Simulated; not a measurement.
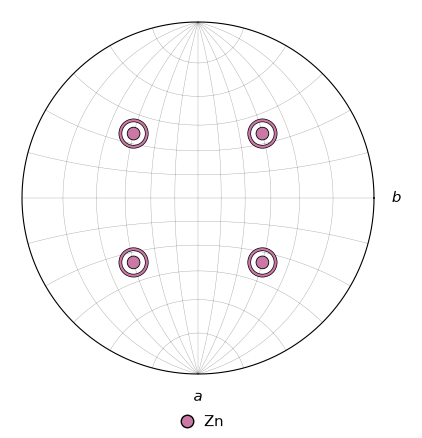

Directions from one barium atom at (0, 0, 0) to its bonded neighbours, in stereographic projection down c (filled: above the plane of the page or in it, open: below). Crystal: BaZn, the input geometry of an electronic-structure calculation (not necessarily at equilibrium). Geometry calculated from the standardised cell; symmetry tolerance 0.002 Å.

Neighbours are counted up to 3.96 Å for Zn.

```
CELL_PARAMETERS angstrom
4.07851 0.00000 0.00000
0.00000 4.07851 0.00000
0.00000 0.00000 4.07851
ATOMIC_POSITIONS crystal
Ba 0.00000 0.00000 0.00000
Zn 0.50000 0.50000 0.50000
```

> How many neighbours are there, and at what angles?

8: 8 Zn at 3.53 Å. Angles between bonds: 71° (12×), 109° (12×), 180° (4×).

> What is the site's symmetry in the crystal?

Point group m-3m (Oh), order 48: three fourfold axes, four threefold axes, six twofold axes, nine mirror planes, an inversion centre. In Pm-3m (No. 221) this is Wyckoff position 1a.

The r2SCAN single point behind this (2 atoms in its input) took 6.3 s of wall time on one thread (processor not recorded). Launch command: `dft run input.yaml --threads 1 --pin off --max-ram 1228MiB --backend cpu --events-out ev --progress --plain --runs-dir out`. The program was a development build.
